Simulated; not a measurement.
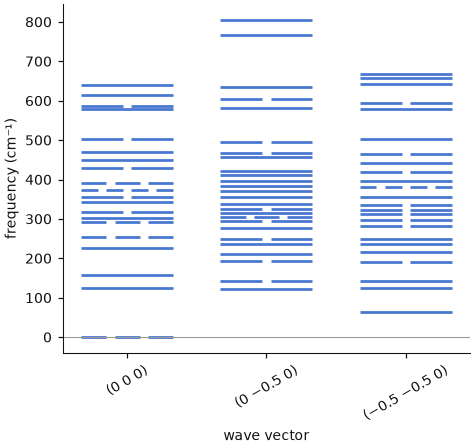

The picture above shows the phonon frequencies at several wave vectors (in fractions of the reciprocal vectors of the given cell) for Li₂TiO₃, space group C2/c (No. 15). Imaginary frequencies are drawn as negative.

Starting cell:
```
CELL_PARAMETERS angstrom
4.71082 -2.05933 0.00218
4.71082 2.05933 0.00218
-1.80201 0.00000 5.53751
ATOMIC_POSITIONS crystal
Li 0.32585 0.32935 0.41408
Li 0.32935 0.32585 0.91408
Li 0.67415 0.67065 0.58592
Li 0.67065 0.67415 0.08592
Ti 0.95179 0.04821 0.75000
Ti 0.04821 0.95179 0.25000
O 0.51379 0.48621 0.75000
O 0.48621 0.51379 0.25000
O 0.85137 0.85213 0.42584
O 0.85213 0.85137 0.92584
O 0.14863 0.14787 0.57416
O 0.14787 0.14863 0.07416
```

Computed with an electronic-structure code: harmonic phonon frequencies at the irreducible points of a q mesh with atoms at rest in the given cell, q in fractions of the reciprocal cell vectors, no long-range term at q = 0, imaginary frequencies are negative, the first points where there are many; plane waves with PAW datasets. Level: PBE, no spin polarisation.

wave cutoff 420 eV; k mesh 6×6×4; occupations fixed; pressure 0 GPa; phonon method linear response; q mesh 2×2×1.

Is the structure dynamically stable by these modes?

Answer. No frequency is imaginary, so the structure is stable to these displacements at the wave vectors computed.

Where does the highest mode lie?

Answer. The highest mode among the wave vectors computed lies at 804.3 cm⁻¹, at (0 −0.5 0) (at the zone centre itself the field of polar modes is left out).

The computed values:

| at | frequency (cm⁻¹) |
| --- | --- |
| (0 0 0) | 0.0 |
| (0 0 0) | 0.0 |
| (0 0 0) | 0.0 |
| (0 0 0) | 125.0 |
| (0 0 0) | 157.3 |
| (0 0 0) | 225.7 |
| (0 0 0) | 255.2 |
| (0 0 0) | 261.1 |
| (0 0 0) | 263.4 |
| (0 0 0) | 291.5 |
| (0 0 0) | 293.9 |
| (0 0 0) | 300.8 |
| (0 0 0) | 303.4 |
| (0 0 0) | 317.0 |
| (0 0 0) | 321.0 |
| (0 0 0) | 344.2 |
| (0 0 0) | 356.1 |
| (0 0 0) | 360.2 |
| (0 0 0) | 374.6 |
| (0 0 0) | 377.9 |
| (0 0 0) | 379.3 |
| (0 0 0) | 382.5 |
| (0 0 0) | 390.8 |
| (0 0 0) | 393.6 |
| (0 0 0) | 394.3 |
| (0 0 0) | 430.1 |
| (0 0 0) | 433.0 |
| (0 0 0) | 449.7 |
| (0 0 0) | 470.4 |
| (0 0 0) | 502.2 |
| (0 0 0) | 507.6 |
| (0 0 0) | 577.9 |
| (0 0 0) | 587.6 |
| (0 0 0) | 593.1 |
| (0 0 0) | 615.0 |
| (0 0 0) | 639.3 |
| (0 −0.5 0) | 122.5 |
| (0 −0.5 0) | 142.7 |
| (0 −0.5 0) | 151.8 |
| (0 −0.5 0) | 193.0 |
| (0 −0.5 0) | 194.4 |
| (0 −0.5 0) | 210.6 |
| (0 −0.5 0) | 236.1 |
| (0 −0.5 0) | 249.6 |
| (0 −0.5 0) | 250.8 |
| (0 −0.5 0) | 277.7 |
| (0 −0.5 0) | 294.7 |
| (0 −0.5 0) | 296.9 |
| (0 −0.5 0) | 304.6 |
| (0 −0.5 0) | 312.1 |
| (0 −0.5 0) | 312.4 |
| (0 −0.5 0) | 315.2 |
| (0 −0.5 0) | 326.0 |
| (0 −0.5 0) | 333.3 |
| (0 −0.5 0) | 337.5 |
| (0 −0.5 0) | 355.4 |
| (0 −0.5 0) | 371.0 |
| (0 −0.5 0) | 383.2 |
| (0 −0.5 0) | 395.8 |
| (0 −0.5 0) | 412.5 |
(the first 60 of 108 rows)
